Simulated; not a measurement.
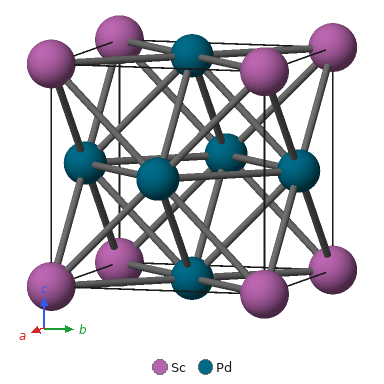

System: ScPd₃, space group Pm-3m (No. 221). The picture shows the conventional cell.

Structure:
```yaml
crystal:
  lattice:
    - [3.96900, 0.00000, 0.00000]
    - [0.00000, 3.96900, 0.00000]
    - [0.00000, 0.00000, 3.96900]
  atoms:
    - { symbol: Sc, position: [0.00000, 0.00000, 0.00000] }
    - { symbol: Pd, position: [0.00000, 0.50000, 0.50000] }
    - { symbol: Pd, position: [0.50000, 0.00000, 0.50000] }
    - { symbol: Pd, position: [0.50000, 0.50000, 0.00000] }
```

Computed with an electronic-structure code: periodic Kohn-Sham DFT of a crystal at fixed atoms, scaled to the stated factor times the given cell; pressure positive in compression. Level: PBEsol.

- method: frozen-core PAW
- relativity: scalar
- k mesh: 8×8×8
- occupations: Fermi–Dirac
- smearing width: 0.05 eV
- wave cutoff: 420 eV
- PAW set: soft_2

V(given) is 15.63 Å³/atom.

What does the calculation give for the pressure and largest field gradient Vzz against V/V(given)? The V/V(given) takes the values 0.96, 0.99, 1.02, 1.06.

The pressure falls from 3.6 GPa at V/V(given) 0.96 to −10.9 GPa at 1.06, and changes sign near 0.98. The largest field gradient Vzz rises from −7.402 1e21 V/m² at V/V(given) 0.96 to −6.402 1e21 V/m² at 1.06.

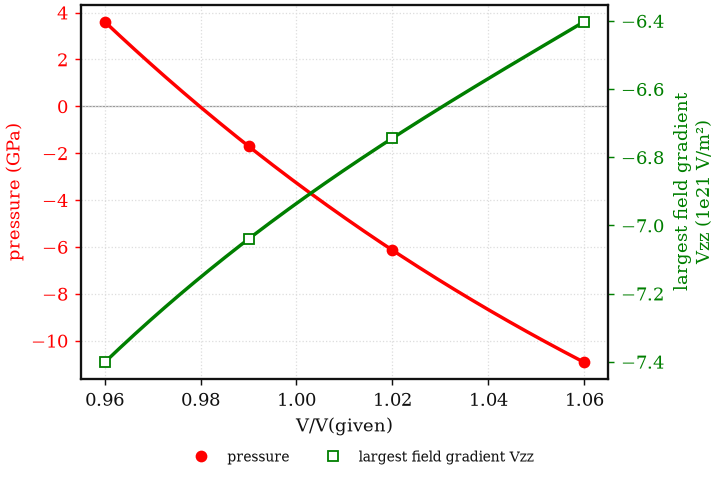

Caveats: PAW files made with PBE; field gradient without spin-orbit coupling on heavy atoms; no gap: field gradients move with the k mesh.

Cost: 4 timed runs behind this (inputs of 4 atoms) took 12 to 13 s of wall time each, on one thread of Intel Xeon at 2.5 GHz (Skylake/Cascade Lake). Launch command: `dft run input.yaml --threads 1 --pin off --max-ram 4096MiB --backend cpu --events-out ev --progress --plain --runs-dir out`. The hosts were shared with other jobs. The program was a development build.
